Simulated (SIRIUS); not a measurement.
System: WS₂, space group P-6m2 (No. 187).

Starting cell:
```xyz
3
Lattice="3.1835 0.0000 0.0000 -1.5918 2.7570 0.0000 0.0000 0.0000 16.9506" Properties=species:S:1:pos:R:3 pbc="T T T"
W     0.0000    0.0000    0.0000
S     0.0000    1.8380    1.5595
S     0.0000    1.8380   15.3911
```

Method: all-electron LAPW DFT, no spin polarisation; energies at scaled volumes of the given cell, shape and fractions fixed, counted from the fit's minimum, third-order Birch-Murnaghan fit (SIRIUS 7.12.0). Level: PBEsol.

- k mesh: 10×10×2
- occupations: Fermi–Dirac
- smearing width: 0.05 eV
- potentials: all electron FP LAPW
- program settings: basis apw+lo standard, gk cutoff 3.91 1/bohr, pw cutoff 20 1/bohr

Predict the energy against volume. The volume takes the values 46.62, 47.61, 48.60, 49.59, 50.58, 51.58, 52.57 Å³/atom.

A third-order Birch–Murnaghan fit gives V0 = 48.70 Å³/atom, B0 = 60.6 GPa and B′ = 4.3. The energy is 18.11 meV/atom at volume 46.62 Å³/atom and 50.80 meV/atom at 52.57 Å³/atom; the lowest computed point is at volume 48.60 Å³/atom (0.03 meV/atom), in a single well.

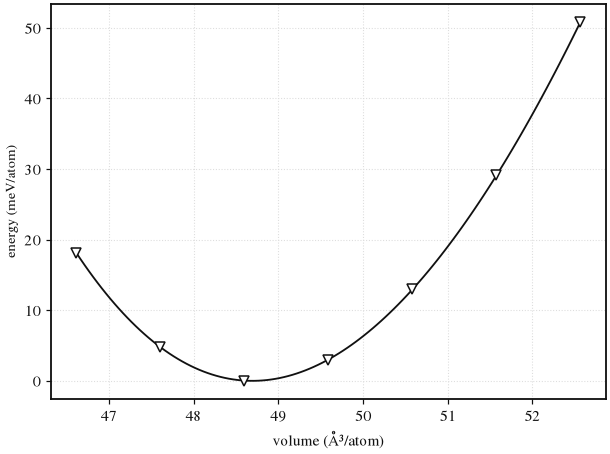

Keep in mind: the atomic fractions, and in a volume scan the shape, are frozen while scaling, which makes layered, chain and framework solids too stiff.

Run time: a run of the PBEsol equation of state behind this (3 atoms in its input) took 85 min on 2 threads of Intel Xeon at 2.5 GHz (Skylake/Cascade Lake). The host was shared, so the time is rough.
